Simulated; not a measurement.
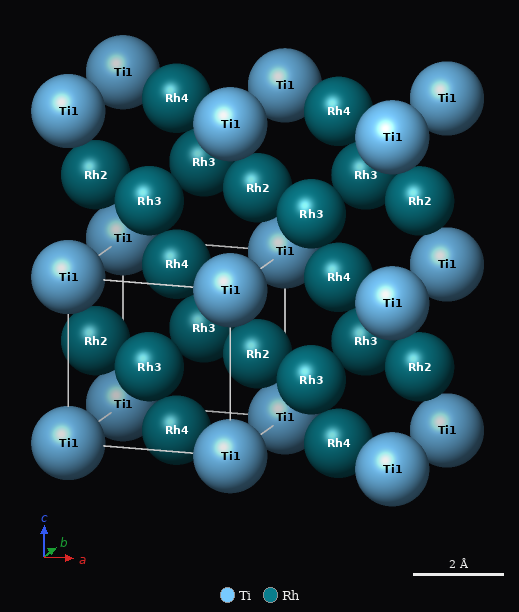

The starting point is crystalline TiRh₃ (set up in Pm-3m). Style: spheres-only. Shown: the cell of the calculation, repeated 2 × 1 × 2 with one cell outlined, slightly off an axis.

Theory: DFT r2SCAN, scalar-relativistic, plane waves, PAW. Set-up: plane-wave cutoff 500 eV; k-point mesh 12 × 12 × 12; occupations gaussian; smearing width 0.1 eV; no spin polarisation.

Change: All lengths are scaled by +1.0 % (volume +3.0 %), the atoms keeping their fractional coordinates. No relaxation follows.

> What is the effect?

It costs 9.4 meV per atom. The pressure goes from 0.0 to −6.9 GPa. All forces vanish by symmetry. Both are metals. Near-neighbour distances before and after: Rh–Ti 2.702 → 2.728 Å, Rh–Rh 2.702 → 2.728 Å. The space group stays Pm-3m (No. 221).

Wall-clock times with 4 atoms in the input: r2SCAN single point, 26 s; r2SCAN cell relaxation, 87 s. They ran on one thread of Arm Neoverse V1. Each time covers all that its run computed. The hosts were shared with other jobs. The program was a development build.
